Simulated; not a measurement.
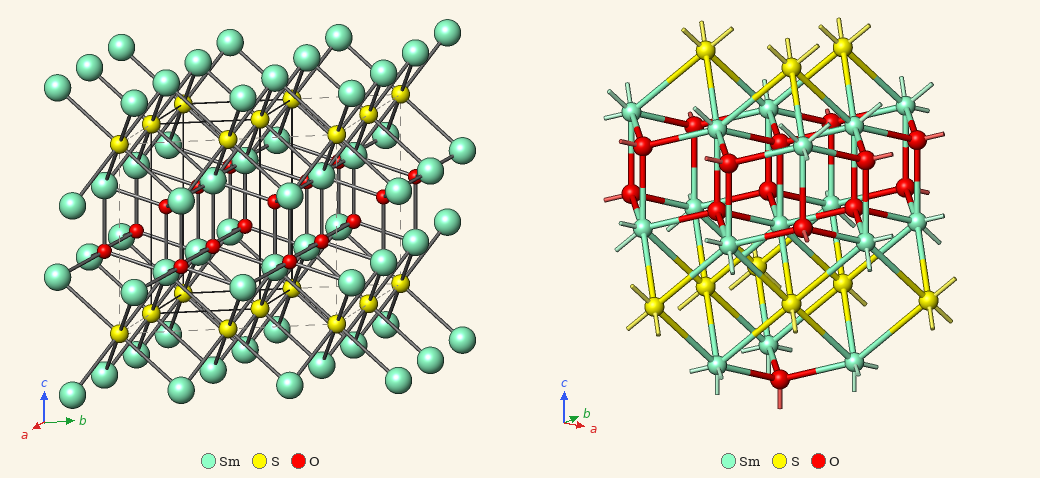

Left: the structure. Right: its underlying net. Nodes are coloured by element. Short stubs are edges that leave the cut-out.

System Sm₂SO₂ (space group P-3m1, No. 164); source of the atomic positions: a calculation's input that goes back to an entry of the Crystallography Open Database (an earlier step may have relaxed or displaced it).

Bonds are taken as O–Sm below 2.6 Å and S–Sm below 3.3 Å; no other contact counts. Atoms with one bond or none are removed and atoms with two bonds are replaced by edges, until no such atom is left.

The result is a trinodal (4,6,7)-connected, three-periodic net: O is a 4-connected node; S is a 6-connected node; Sm is a 7-connected node, in the ratio 2:1:2. It is a single net, without interpenetration.

```json
{"node": "O", "links": "4", "point symbol": "4^6", "coordination sequence": "4 18 31 83 79 162"}
{"node": "S", "links": "6", "point symbol": "4^12.6^3", "coordination sequence": "6 24 30 74 84 186"}
{"node": "Sm", "links": "7", "point symbol": "4^12.6^9", "coordination sequence": "7 15 46 53 121 117"}
```

Timing: the run behind this (5 atoms in its input) took 5.5 min of wall time on 2 threads (processor not recorded). The program was a development build.
